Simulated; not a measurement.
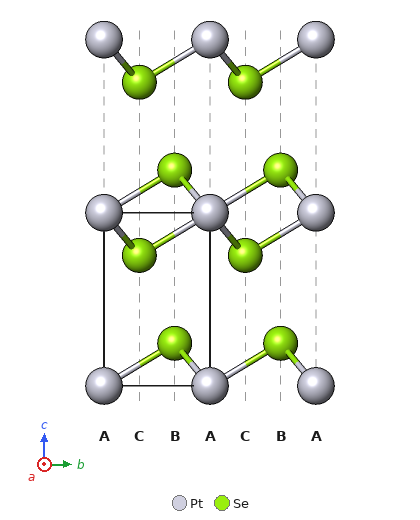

Projection along an edge of the hexagonal mesh, stacking direction c upwards. The dashed lines mark the three columns A (0, 0), B (1/3, 2/3) and C (2/3, 1/3). The sequence starts with the first layer at or above the cell's origin.

PtSe2. Coordinates: a calculation's input that goes back to an entry of the Crystallography Open Database (an earlier step may have relaxed or displaced it).

Give the sequence of layers in one repeat, with element and column.

Answer. Pt(A) – Se(B) – Se(C) (three layers in 5.28 Å).

How are the Se layers alone stacked?

Answer. Se layers alone: BC, the hexagonal close-packed type.

Which positions between or in the Se layers do the other atoms fill?

Answer. Pt: one octahedral site in each hexagonal cell. One of the two gaps between Se layers is empty, 2.68 Å wide.

What short polytype symbol fits?

Answer. Polytype symbol 1T, the symbol of a layered MX2 polytype (number of slabs in the repeat and lattice).

The HSE06 single point behind this (3 atoms in its input) needed 48 s of wall time on 4 threads (processor not recorded). The command was `dft run input.yaml --threads 4 --pin off --max-ram 3686MiB --backend cpu --events-out ev --progress --plain --runs-dir out`. The program was a development build.
